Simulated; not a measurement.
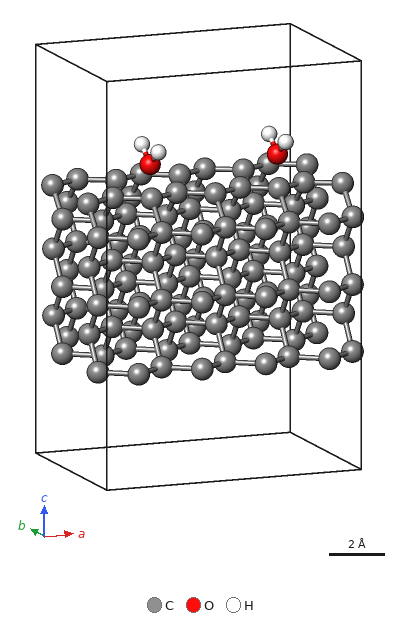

Fig. 1: The starting structure (ball-and-stick view of the 2 × 1 repeat of the cell, with the vacuum cut short, seen slightly off an axis). An atom can appear more than once, as a periodic image.

# Run report: C₄₈H₂O, geometry relaxation (part 1 of 5)

System: C₄₈H₂O (slab, 51 atoms in the cell).
Method: DFT PBE+D3(BJ), scalar-relativistic, plane waves, PAW, no spin polarisation.

The structure derives from an entry of the Crystallography Open Database. The input holds or restrains some coordinates. It belongs to a series of runs on one base structure; here: 1 H2O a cell, donor, over a bridge C-C site.

### The input
```yaml
crystal:
  lattice:
    - [5.0301999808, 0.0, 0.0]
    - [0.0, 7.1137770343, 0.0]
    - [0.0, 0.0, 24.893949976]
  atoms:
    - { symbol: C, position: [0.25, 0.5, 0.3213632231] }
    - { symbol: C, position: [0.25, 0.0, 0.3213632231] }
    - { symbol: C, position: [0.75, 0.5, 0.3213632231] }
    - { symbol: C, position: [0.75, 0.0, 0.3213632231] }
    - { symbol: C, position: [0.5, 0.625, 0.3213632231] }
    - { symbol: C, position: [0.5, 0.125, 0.3213632231] }
    - { symbol: C, position: [0.0, 0.625, 0.3213632231] }
    - { symbol: C, position: [0.0, 0.125, 0.3213632231] }
    - { symbol: C, position: [0.5, 0.75, 0.3718795131] }
    - { symbol: C, position: [0.5, 0.25, 0.3718795131] }
    - { symbol: C, position: [0.0, 0.75, 0.3718795131] }
    - { symbol: C, position: [0.0, 0.25, 0.3718795131] }
    - { symbol: C, position: [0.75, 0.875, 0.3718795131] }
    - { symbol: C, position: [0.75, 0.375, 0.3718795131] }
    - { symbol: C, position: [0.25, 0.875, 0.3718795131] }
    - { symbol: C, position: [0.25, 0.375, 0.3718795131] }
    - { symbol: C, position: [0.75, 0.0, 0.422395803] }
    - { symbol: C, position: [0.75, 0.5, 0.422395803] }
    - { symbol: C, position: [0.25, 0.0, 0.422395803] }
    - { symbol: C, position: [0.25, 0.5, 0.422395803] }
    - { symbol: C, position: [0.0, 0.125, 0.422395803] }
    - { symbol: C, position: [0.0, 0.625, 0.422395803] }
    - { symbol: C, position: [0.5, 0.125, 0.422395803] }
    - { symbol: C, position: [0.5, 0.625, 0.422395803] }
    - { symbol: C, position: [0.0, 0.2505611707, 0.4726473843] }
    - { symbol: C, position: [0.0, 0.7505611707, 0.4726473843] }
    - { symbol: C, position: [0.5, 0.2505611707, 0.4726473843] }
    - { symbol: C, position: [0.5, 0.7505611707, 0.4726473843] }
    - { symbol: C, position: [0.25, 0.3744388293, 0.4726473843] }
    - { symbol: C, position: [0.25, 0.8744388293, 0.4726473843] }
    - { symbol: C, position: [0.75, 0.3744388293, 0.4726473843] }
    - { symbol: C, position: [0.75, 0.8744388293, 0.4726473843] }
    - { symbol: C, position: [0.25, 0.5046180763, 0.5247393038] }
    - { symbol: C, position: [0.25, 0.0046180763, 0.5247393038] }
    - { symbol: C, position: [0.75, 0.5046180763, 0.5247393038] }
    - { symbol: C, position: [0.75, 0.0046180763, 0.5247393038] }
    - { symbol: C, position: [0.5, 0.6203819237, 0.5247393038] }
    - { symbol: C, position: [0.5, 0.1203819237, 0.5247393038] }
    - { symbol: C, position: [0.0, 0.6203819237, 0.5247393038] }
    - { symbol: C, position: [0.0, 0.1203819237, 0.5247393038] }
    - { symbol: C, position: [0.5, 0.7646741098, 0.5675222393] }
    - { symbol: C, position: [0.5, 0.2646741098, 0.5675222393] }
    - { symbol: C, position: [0.0, 0.7646741098, 0.5675222393] }
    - { symbol: C, position: [0.0, 0.2646741098, 0.5675222393] }
    - { symbol: C, position: [0.75, 0.8603258902, 0.5675222393] }
    - { symbol: C, position: [0.75, 0.3603258902, 0.5675222393] }
    - { symbol: C, position: [0.25, 0.8603258902, 0.5675222393] }
    - { symbol: C, position: [0.25, 0.3603258902, 0.5675222393] }
    - { symbol: O, position: [0.375, 1.0625, 0.632598292] }
    - { symbol: H, position: [0.3783249212, 0.9524487874, 0.6569495903] }
    - { symbol: H, position: [0.3716750788, 1.1725512126, 0.6569495903] }
basis:
  ecutwfc: 420
kpoints:
  mp_grid: { grid: [3, 2, 1] }
hamiltonian:
  xc: pbe
  dispersion: d3bj
scf:
  occupations: { method: gaussian, width: 0.05 }
output:
  forces: true
  eigenvalues: true
  write_density: true
  write_potential: true
  elf: true
  volumetric_format: npy
relax:
  adjacent_minimum: "off"
  f_tol: 0.04
  max_steps: 100
  constraints:
    - { sites: [0, 1, 2, 3, 4, 5, 6, 7, 8, 9, 10, 11, 12, 13, 14, 15, 16, 17, 18, 19, 20, 21, 22, 23] }
efield:
  axis: 3
  dipole_correction: true
  ramp_width: 0.04
```

Hardware: 4 threads of Arm Neoverse V2, 24 GiB of memory available, shared host.

Launched with:
```bash
dft run input.yaml --threads 4 --pin off --max-ram 10240MiB --backend cpu --events-out ev --progress --plain --runs-dir out
```

### Output
```
Engine: dft, aarch64-unknown-linux-gnu
Pseudopotentials: kind: paw
Pseudopotential: C, paw, valence charge 4, recommended cutoff 420 eV (normal), C.paw
Pseudopotential: O, paw, valence charge 6, recommended cutoff 420 eV (normal), O.paw
Pseudopotential: H, paw, valence charge 1, recommended cutoff 420 eV (normal), H.paw
Functional definition: PBE
  parameter kappa = 0.804
  parameter beta = 0.06672455060314922
  exchange = pbe_x(kappa = kappa, mu = beta*pi^2/3)
  correlation = pbe_c(beta = beta)
Crystal: 51 atoms, lattice volume = 890.798 Å³
Basis set: ecut = 420 eV, 17461 PW (Γ), exchange–correlation on 72×96×360 points (8 copies of the dense FFT grid, shifted against one another)
Bands: 151, of which v1, the nominal top of the filled ones, is band 100 counted from 1 (99 counted from 0)
Symmetry: 2 space group operations
Space group: P2 (ITA 3), of the structure as read, at distance tolerance 9.6e-5 Å
k-points: 4 of 6
Non-local potential: C, projectors of the file, l = 0: 2, l = 1: 2, l = 2: 1
Non-local potential: O, projectors of the file, l = 0: 2, l = 1: 2, l = 2: 1
Non-local potential: H, projectors of the file, l = 0: 2, l = 1: 1
PAW form: soft (Blöchl's): semilocal exchange-correlation on the pseudo side does not see the compensation charge
PAW one-centre angular grid: C, 110 points (default); XC on 64 Gauss nodes
PAW one-centre angular grid: O, 110 points (default); XC on 64 Gauss nodes
PAW one-centre angular grid: H, 110 points (default); XC on 64 Gauss nodes
Initial density: superposition of atomic densities (neutral atoms: chi_scale 0, normalization atom), corrected by the library's trained network
Initial wavefunctions: pseudopotential atomic-orbital guess
Functional: x = pbe(κ = 0.804, μ = 0.2195149727645171), c = pbe(β = 0.06672455060314922)
SCF iter   1: F=—  HF=-12618.724480 eV  |F-HF|=—  |Δ(HF+E_count)|=         —  Δρ=1.18e-2  dr2=6.10e0  ethr=1.77e-3  p=0.313 e·Å  D=6.36e-2 V/Å  ΔV_dip=-1.58 eV  dr2_dipole=6.25e-1  V_vac-E_F(+/−)=3.65/5.23 eV  ⟨swp⟩=15.0  Hψ=4839  notcnv=0  defer=104
efield: sawtooth ramp at fractional position 0.9692 (placed from the atoms, in the widest stretch of the axis that holds none; the zero of the levels goes with the place), width 0.0400; the density the first Hamiltonian is built on has a dipole p = 0.313 e·Å; the dipole correction subtracts the counter field D = 6.36e-2 V/Å, which shifts the + side's vacuum level by -1.58 eV against the − side's; the planar-averaged density in the ramp window peaks in size at 6.6e-6 e/Å³
preconditioner: auto → LDOS  [insulator: Δε(μ)=0.108 eV  Ē_g=15.004 eV  σ=0.050 eV  W_gap=0.58  n_scr=134 (ndim 8)  ℏωp=17.6 eV  f_vac=0.602  D(μ)=11.59/eV (n_scr^D=48)  ε∞_Penn≈2.4  β→1.0]
SCF iter   2: F=—  HF=-12618.227141 eV  |F-HF|=—  |Δ(HF+E_count)|=   4.97e-1  Δρ=7.06e-3  dr2=1.76e0  ethr=1.77e-3  p=0.438 e·Å  D=8.89e-2 V/Å  ΔV_dip=-2.21 eV  dr2_dipole=5.07e-1  V_vac-E_F(+/−)=3.50/5.71 eV  ⟨swp⟩=2.2  Hψ=914  notcnv=0  defer=174
SCF iter   3: F=—  HF=-12618.111570 eV  |F-HF|=—  |Δ(HF+E_count)|=   1.16e-1  Δρ=3.97e-3  dr2=3.09e-1  ethr=8.80e-4  p=0.458 e·Å  D=9.29e-2 V/Å  ΔV_dip=-2.31 eV  dr2_dipole=3.04e-2  V_vac-E_F(+/−)=3.42/5.73 eV  ⟨swp⟩=2.8  Hψ=867  notcnv=0  defer=172
SCF iter   4: F=—  HF=-12618.080238 eV  |F-HF|=—  |Δ(HF+E_count)|=   3.13e-2  Δρ=2.68e-3  dr2=1.52e-1  ethr=1.55e-4  p=0.468 e·Å  D=9.51e-2 V/Å  ΔV_dip=-2.37 eV  dr2_dipole=1.60e-2  V_vac-E_F(+/−)=3.43/5.80 eV  ⟨swp⟩=2.0  Hψ=819  notcnv=0  defer=172
SCF iter   5: F=—  HF=-12618.060137 eV  |F-HF|=—  |Δ(HF+E_count)|=   2.01e-2  Δρ=1.46e-3  dr2=3.41e-2  ethr=7.59e-5  p=0.496 e·Å  D=1.01e-1 V/Å  ΔV_dip=-2.51 eV  dr2_dipole=2.22e-4  V_vac-E_F(+/−)=3.40/5.90 eV  ⟨swp⟩=2.0  Hψ=752  notcnv=0  defer=172
SCF iter   6: F=—  HF=-12618.056678 eV  |F-HF|=—  |Δ(HF+E_count)|=   3.46e-3  Δρ=8.05e-4  dr2=1.48e-2  ethr=1.71e-5  p=0.499 e·Å  D=1.01e-1 V/Å  ΔV_dip=-2.52 eV  dr2_dipole=3.66e-3  V_vac-E_F(+/−)=3.42/5.95 eV  ⟨swp⟩=2.0  Hψ=851  notcnv=0  defer=172
SCF iter   7: F=—  HF=-12618.055721 eV  |F-HF|=—  |Δ(HF+E_count)|=   9.57e-4  Δρ=2.37e-4  dr2=5.64e-4  ethr=7.38e-6  p=0.504 e·Å  D=1.02e-1 V/Å  ΔV_dip=-2.55 eV  dr2_dipole=3.59e-5  V_vac-E_F(+/−)=3.43/5.97 eV  ⟨swp⟩=2.0  Hψ=741  notcnv=0  defer=172
SCF iter   8: F=—  HF=-12618.055822 eV  |F-HF|=—  |Δ(HF+E_count)|=   1.01e-4  Δρ=7.94e-5  dr2=5.17e-5  ethr=2.82e-7  p=0.504 e·Å  D=1.02e-1 V/Å  ΔV_dip=-2.55 eV  dr2_dipole=1.77e-7  V_vac-E_F(+/−)=3.43/5.98 eV  ⟨swp⟩=3.0  Hψ=994  notcnv=0  defer=172
SCF iter   9: F=-12618.055847 eV  HF=-12618.055840 eV  |F-HF|=7.07e-6  |Δ(HF+E_count)|=   1.79e-5  Δρ=2.51e-5  dr2=4.19e-6  ethr=2.00e-8  p=0.503 e·Å  D=1.02e-1 V/Å  ΔV_dip=-2.55 eV  dr2_dipole=3.69e-9  V_vac-E_F(+/−)=3.43/5.98 eV  ⟨swp⟩=35.2  Hψ=9363  notcnv=0
SCF 1 converged in 9 iterations: F = -12618.055847 eV  dr2 = 4.19e-6
  greatest PAW one-centre occupation: 0.874 electrons in one spin orbital (limit 2), on the O atom at site 48 (counted from 0), in its partial waves of l = 0
relax step   1: F+E_penalty+E_count = -12618.05584711 eV  Δ(F+E_penalty+E_count) = +0.000e0 eV  max|allowed force component| = 2.629e0 eV/Å  Δτ_max = 0.0000 Å  (9 SCF iters, dr2 threshold 4.00e-5 eV, accepted)
Initial density: handed on by an earlier stage of this run
Initial wavefunctions: those handed on with the density
iter 1 solved again at ethr=1.81e-4 eV; its pass at ethr=3.10e-3 eV (dr2=3.63e-1 eV) is discarded
SCF iter   1: F=—  HF=-12618.420144 eV  |F-HF|=—  |Δ(HF+E_count)|=         —  Δρ=9.51e-3  dr2=3.67e-1  ethr=1.81e-4  p=0.503 e·Å  D=1.02e-1 V/Å  ΔV_dip=-2.55 eV  dr2_dipole=4.47e-2  V_vac-E_F(+/−)=3.44/5.98 eV  ⟨swp⟩=2.0  Hψ=2599  notcnv=0  defer=153
efield: sawtooth ramp at fractional position 0.9692 (handed on by an earlier solve), width 0.0400; the density the first Hamiltonian is built on has a dipole p = 0.503 e·Å; the dipole correction subtracts the counter field D = 1.02e-1 V/Å, which shifts the + side's vacuum level by -2.55 eV against the − side's; the planar-averaged density in the ramp window peaks in size at 3.5e-7 e/Å³
preconditioner: auto → LDOS  [insulator: Δε(μ)=0.105 eV  Ē_g=15.141 eV  σ=0.050 eV  W_gap=0.73  n_scr=134 (ndim 8)  ℏωp=17.6 eV  f_vac=0.599  D(μ)=14.21/eV (n_scr^D=72)  ε∞_Penn≈2.4  β→1.0]
SCF iter   2: F=—  HF=-12618.401402 eV  |F-HF|=—  |Δ(HF+E_count)|=   1.87e-2  Δρ=3.58e-3  dr2=1.06e-1  ethr=1.81e-4  p=0.473 e·Å  D=9.62e-2 V/Å  ΔV_dip=-2.39 eV  dr2_dipole=2.20e-5  V_vac-E_F(+/−)=3.58/5.98 eV  ⟨swp⟩=3.8  Hψ=1304  notcnv=0  defer=153
SCF iter   3: F=—  HF=-12618.376492 eV  |F-HF|=—  |Δ(HF+E_count)|=   2.49e-2  Δρ=2.12e-3  dr2=5.79e-2  ethr=5.32e-5  p=0.479 e·Å  D=9.72e-2 V/Å  ΔV_dip=-2.42 eV  dr2_dipole=1.13e-2  V_vac-E_F(+/−)=3.56/5.98 eV  ⟨swp⟩=3.0  Hψ=1469  notcnv=0  defer=161
SCF iter   4: F=—  HF=-12618.368290 eV  |F-HF|=—  |Δ(HF+E_count)|=   8.20e-3  Δρ=3.01e-4  dr2=4.47e-4  ethr=2.90e-5  p=0.491 e·Å  D=9.97e-2 V/Å  ΔV_dip=-2.48 eV  dr2_dipole=4.51e-5  V_vac-E_F(+/−)=3.50/5.98 eV  ⟨swp⟩=3.0  Hψ=827  notcnv=0  defer=161
SCF iter   5: F=—  HF=-12618.368335 eV  |F-HF|=—  |Δ(HF+E_count)|=   4.54e-5  Δρ=9.19e-5  dr2=1.18e-4  ethr=2.24e-7  p=0.492 e·Å  D=1.00e-1 V/Å  ΔV_dip=-2.49 eV  dr2_dipole=1.77e-5  V_vac-E_F(+/−)=3.49/5.98 eV  ⟨swp⟩=3.0  Hψ=1097  notcnv=0  defer=161
SCF iter   6: F=-12618.368324 eV  HF=-12618.368329 eV  |F-HF|=4.77e-6  |Δ(HF+E_count)|=   6.25e-6  Δρ=2.98e-5  dr2=9.71e-6  ethr=5.00e-8  p=0.493 e·Å  D=1.00e-1 V/Å  ΔV_dip=-2.49 eV  dr2_dipole=1.95e-7  V_vac-E_F(+/−)=3.49/5.98 eV  ⟨swp⟩=26.8  Hψ=7375  notcnv=0
SCF 2 converged in 6 iterations: F = -12618.368324 eV  dr2 = 9.71e-6
  greatest PAW one-centre occupation: 0.872 electrons in one spin orbital (limit 2), on the O atom at site 48 (counted from 0), in its partial waves of l = 0
relax step   2: F+E_penalty+E_count = -12618.36832392 eV  Δ(F+E_penalty+E_count) = -3.125e-1 eV  max|allowed force component| = 1.181e0 eV/Å  Δτ_max = 0.1948 Å  (6 SCF iters, dr2 threshold 1.00e-4 eV, accepted)
[... from here on the SCF iterations and repeated set-up lines of each step are left out, up to the last step ...]
SCF 3 converged in 6 iterations: F = -12618.493693 eV  dr2 = 4.81e-6
relax step   3: F+E_penalty+E_count = -12618.49369282 eV  Δ(F+E_penalty+E_count) = -1.254e-1 eV  max|allowed force component| = 1.334e-1 eV/Å  Δτ_max = 0.1987 Å  (6 SCF iters, dr2 threshold 8.72e-5 eV, accepted)
SCF 4 converged in 10 iterations: F = -12618.549149 eV  dr2 = 1.03e-8
relax step   4: F+E_penalty+E_count = -12618.54914924 eV  Δ(F+E_penalty+E_count) = -5.546e-2 eV  max|allowed force component| = 1.629e-1 eV/Å  Δτ_max = 0.1943 Å  (10 SCF iters, accepted)
SCF 5 converged in 9 iterations: F = -12618.574662 eV  dr2 = 1.56e-7
relax step   5: F+E_penalty+E_count = -12618.57466162 eV  Δ(F+E_penalty+E_count) = -2.551e-2 eV  max|allowed force component| = 6.734e-2 eV/Å  Δτ_max = 0.2000 Å  (9 SCF iters, dr2 threshold 1.66e-6 eV, accepted)
SCF 6 converged in 9 iterations: F = -12618.582248 eV  dr2 = 7.81e-8
relax step   6: F+E_penalty+E_count = -12618.58224765 eV  Δ(F+E_penalty+E_count) = -7.586e-3 eV  max|allowed force component| = 4.304e-2 eV/Å  Δτ_max = 0.1441 Å  (9 SCF iters, accepted)
SCF 7 converged in 9 iterations: F = -12618.583593 eV  dr2 = 4.94e-9
relax step   7: F+E_penalty+E_count = -12618.58359283 eV  Δ(F+E_penalty+E_count) = -1.345e-3 eV  max|allowed force component| = 2.285e-2 eV/Å  Δτ_max = 0.0586 Å  (9 SCF iters, accepted)
SCF 8 converged in 8 iterations: F = -12618.579285 eV  dr2 = 2.96e-9
relax step   8: F+E_penalty+E_count = -12618.57928493 eV  Δ(F+E_penalty+E_count) = +4.308e-3 eV  max|allowed force component| = 4.372e-1 eV/Å  Δτ_max = 0.1429 Å  (8 SCF iters, rejected (line search))
SCF 9 converged in 9 iterations: F = -12618.584412 eV  dr2 = 1.04e-9
relax step   9: F+E_penalty+E_count = -12618.58441239 eV  Δ(F+E_penalty+E_count) = -8.196e-4 eV  max|allowed force component| = 7.292e-2 eV/Å  Δτ_max = 0.0711 Å  (9 SCF iters, accepted)
SCF 10 converged in 9 iterations: F = -12618.583703 eV  dr2 = 1.41e-9
relax step  10: F+E_penalty+E_count = -12618.58370283 eV  Δ(F+E_penalty+E_count) = +7.096e-4 eV  max|allowed force component| = 2.321e-1 eV/Å  Δτ_max = 0.0891 Å  (9 SCF iters, rejected (line search))
SCF 11 converged in 7 iterations: F = -12618.585075 eV  dr2 = 1.97e-8
relax step  11: F+E_penalty+E_count = -12618.58507458 eV  Δ(F+E_penalty+E_count) = -6.622e-4 eV  max|allowed force component| = 1.947e-2 eV/Å  Δτ_max = 0.0445 Å  (7 SCF iters, accepted)
SCF 12 converged in 6 iterations: F = -12618.585543 eV  dr2 = 5.37e-8
relax step  12: F+E_penalty+E_count = -12618.58554281 eV  Δ(F+E_penalty+E_count) = -4.682e-4 eV  max|allowed force component| = 5.953e-2 eV/Å  Δτ_max = 0.0497 Å  (6 SCF iters, accepted)
SCF 13 converged in 7 iterations: F = -12618.585425 eV  dr2 = 5.71e-9
relax step  13: F+E_penalty+E_count = -12618.58542466 eV  Δ(F+E_penalty+E_count) = +1.182e-4 eV  max|allowed force component| = 1.516e-1 eV/Å  Δτ_max = 0.0674 Å  (7 SCF iters, rejected (line search))
SCF iter   1: F=—  HF=-12618.584439 eV  |F-HF|=—  |Δ(HF+E_count)|=         —  Δρ=9.98e-4  dr2=2.66e-3  ethr=1.04e-5  p=0.481 e·Å  D=9.77e-2 V/Å  ΔV_dip=-2.43 eV  dr2_dipole=7.10e-6  V_vac-E_F(+/−)=3.54/5.98 eV  ⟨swp⟩=4.0  Hψ=1605  notcnv=0  defer=106
efield: sawtooth ramp at fractional position 0.9692 (handed on by an earlier solve), width 0.0400; the density the first Hamiltonian is built on has a dipole p = 0.481 e·Å; the dipole correction subtracts the counter field D = 9.77e-2 V/Å, which shifts the + side's vacuum level by -2.43 eV against the − side's; the planar-averaged density in the ramp window peaks in size at 4.6e-7 e/Å³
SCF iter   2: F=—  HF=-12618.585435 eV  |F-HF|=—  |Δ(HF+E_count)|=   9.96e-4  Δρ=3.53e-4  dr2=8.30e-4  ethr=1.33e-6  p=0.479 e·Å  D=9.74e-2 V/Å  ΔV_dip=-2.42 eV  dr2_dipole=8.65e-6  V_vac-E_F(+/−)=3.55/5.98 eV  ⟨swp⟩=3.0  Hψ=1441  notcnv=0  defer=108
SCF iter   3: F=—  HF=-12618.585386 eV  |F-HF|=—  |Δ(HF+E_count)|=   4.84e-5  Δρ=3.40e-4  dr2=8.47e-4  ethr=4.15e-7  p=0.480 e·Å  D=9.75e-2 V/Å  ΔV_dip=-2.43 eV  dr2_dipole=1.74e-6  V_vac-E_F(+/−)=3.55/5.98 eV  ⟨swp⟩=3.0  Hψ=1175  notcnv=0  defer=108
SCF iter   4: F=—  HF=-12618.585196 eV  |F-HF|=—  |Δ(HF+E_count)|=   1.90e-4  Δρ=1.26e-4  dr2=1.09e-4  ethr=4.15e-7  p=0.481 e·Å  D=9.78e-2 V/Å  ΔV_dip=-2.43 eV  dr2_dipole=3.81e-7  V_vac-E_F(+/−)=3.54/5.98 eV  ⟨swp⟩=3.0  Hψ=930  notcnv=0  defer=108
SCF iter   5: F=—  HF=-12618.585182 eV  |F-HF|=—  |Δ(HF+E_count)|=   1.40e-5  Δρ=3.07e-5  dr2=7.97e-6  ethr=5.46e-8  p=0.481 e·Å  D=9.78e-2 V/Å  ΔV_dip=-2.43 eV  dr2_dipole=3.65e-7  V_vac-E_F(+/−)=3.54/5.98 eV  ⟨swp⟩=3.0  Hψ=1144  notcnv=0  defer=108
SCF iter   6: F=—  HF=-12618.585874 eV  |F-HF|=—  |Δ(HF+E_count)|=   6.92e-4  Δρ=4.52e-6  dr2=1.63e-7  ethr=3.98e-9  p=0.481 e·Å  D=9.77e-2 V/Å  ΔV_dip=-2.43 eV  dr2_dipole=1.13e-8  V_vac-E_F(+/−)=3.54/5.98 eV  ⟨swp⟩=3.0  Hψ=974  notcnv=0  defer=108
SCF iter   7: F=-12618.585874 eV  HF=-12618.585874 eV  |F-HF|=5.26e-10  |Δ(HF+E_count)|=   2.52e-8  Δρ=8.10e-7  dr2=9.02e-9  ethr=5.00e-11  p=0.481 e·Å  D=9.77e-2 V/Å  ΔV_dip=-2.43 eV  dr2_dipole=1.09e-9  V_vac-E_F(+/−)=3.54/5.98 eV  ⟨swp⟩=23.5  Hψ=5782  notcnv=0
SCF 14 converged in 7 iterations: F = -12618.585874 eV  dr2 = 9.02e-9
relax step  14: F+E_penalty+E_count = -12618.58587359 eV  Δ(F+E_penalty+E_count) = -3.308e-4 eV  max|allowed force component| = 6.522e-3 eV/Å  Δτ_max = 0.0334 Å  (7 SCF iters, accepted)
```

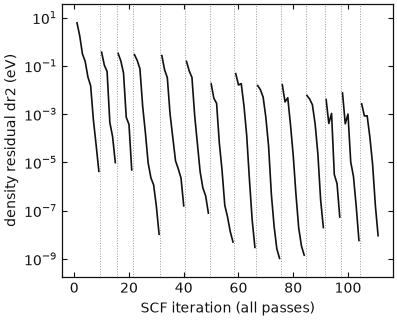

Fig. 2: Convergence of the self-consistent field: density residual dr2 against the SCF iteration. The dotted lines part the SCF passes of the relaxation: geometry steps, rejected trials and re-solves on a re-selected basis. The 14 passes take 6 to 10 iterations each, 111 in all.

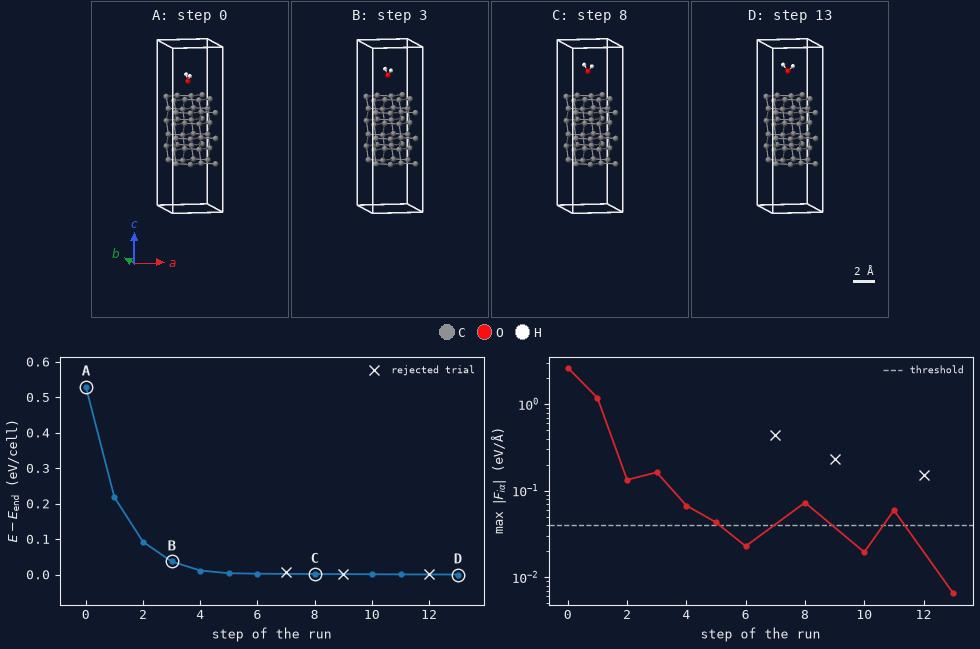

Fig. 3: Frames of the restrained relaxation (ball-and-stick view of the cell of the calculation, with the vacuum cut short (origin shifted), seen slightly off an axis) above the curves, on which the letters mark them (the first geometry is step 0 here and step 1 in the log).
